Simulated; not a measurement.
```xyz
48
Lattice="-4.0417 -7.0003 6.6412 8.0833 0.0000 6.6412 -4.0417 7.0003 6.6412" Properties=species:S:1:pos:R:3 pbc="T T T"
Mn   -2.0208   -1.1667    6.6575
Al   -4.0171    2.3354    6.6232
Al    0.0154   -4.6440    6.6377
Al    2.0103   -1.1889    6.6232
Al    2.0329   -1.1915   13.2788
Al    4.0277   -4.6467   13.2643
Al   -0.0276    2.3353    6.6376
Al    0.0109    2.3283   13.2844
Al   -6.0635   -1.1547   13.2845
Al    4.0318    2.3266    6.6433
Al   -2.0208   -1.1667   13.2855
Al    6.0625   -1.1667    6.6630
Al   -0.0202   -2.3184    9.9852
Al   -2.0238    1.1416    9.9851
Al    2.0161   -5.8302    9.9665
Al    4.0228   -2.3357    9.9794
Al   -4.0184   -2.3235    9.9852
Al   -2.0248   -5.8253    9.9619
Al    2.0157    1.1591    9.9618
Al   -6.0533    1.1660    9.9618
Al   -0.0006    4.6611    9.9665
Al   -2.0132    1.1842    3.3382
Al    0.0053   -2.3311   16.6076
Al   -4.0304    4.6517    9.9794
As   -2.0208   -1.1667    9.1611
As   -4.0319    2.3263    9.1174
As   -0.0007   -4.6556    9.1339
As    2.0098   -1.1716    9.1174
As    2.0309   -1.1717   15.7750
As   -4.0403   -4.6550    9.1174
As   -0.0095    2.3272    9.1339
As    0.0031    2.3303   15.7713
As   -2.0197    5.8378    9.1301
As    4.0375    2.3323    9.1301
As   -2.0209   -1.1667   15.7766
As    6.0624   -1.1667    9.1485
As   -0.0052   -2.3397   12.4719
As   -2.0127    1.1654   12.4719
As    2.0108   -5.8458   12.4553
As    4.0232   -2.3427   12.4388
As   -4.0445   -2.3257   12.4719
As    2.0079    1.1636    5.8113
As    2.0299    1.1571   12.4525
As   -6.0588    1.1794   12.4525
As    0.0155    4.6643   12.4554
As   -2.0196    1.1873    5.7976
As    4.0360    4.6816   12.4554
As    0.0172   -2.3448    5.7975
```

Spin-polarised.

Level of theory: DFT PBE, scalar-relativistic, plane waves, PAW.

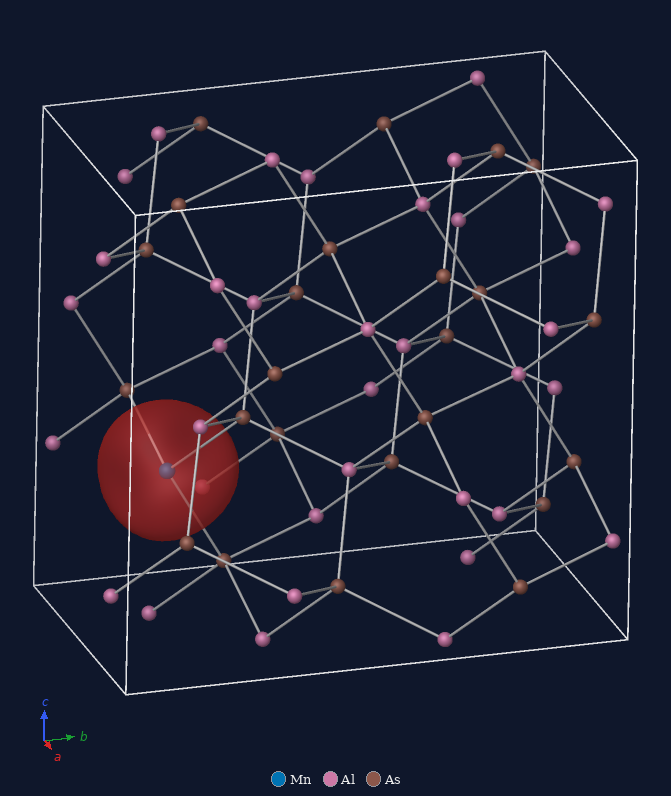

MnAl23As24 (cell charge −1, with a compensating background) (cell with a defect). Isosurface of the spin density (up minus down) at +0.03 e/Å³ (red), seen slightly off an axis. Sticks mark near contacts.

In a PAW calculation such maps are meaningful between the atoms, not at the nuclei.

### Describe the spin distribution.

The spin density sits on Mn: +4.0 μB in one cell of 48 atoms: a single local moment. The cell of the calculation (48 atoms) carries 5.0 μB of net spin moment.

A run of the PBE relaxation behind this (48 atoms in its input) took 4.2 min of wall time on 4 threads of Arm Neoverse V1, with a peak memory of 4.9 GiB. The command was `dft run input.yaml --threads 4 --pin off --max-ram 6144MiB --backend cpu --events-out ev --progress --plain --runs-dir out`. The host was shared, and the program was a development build.
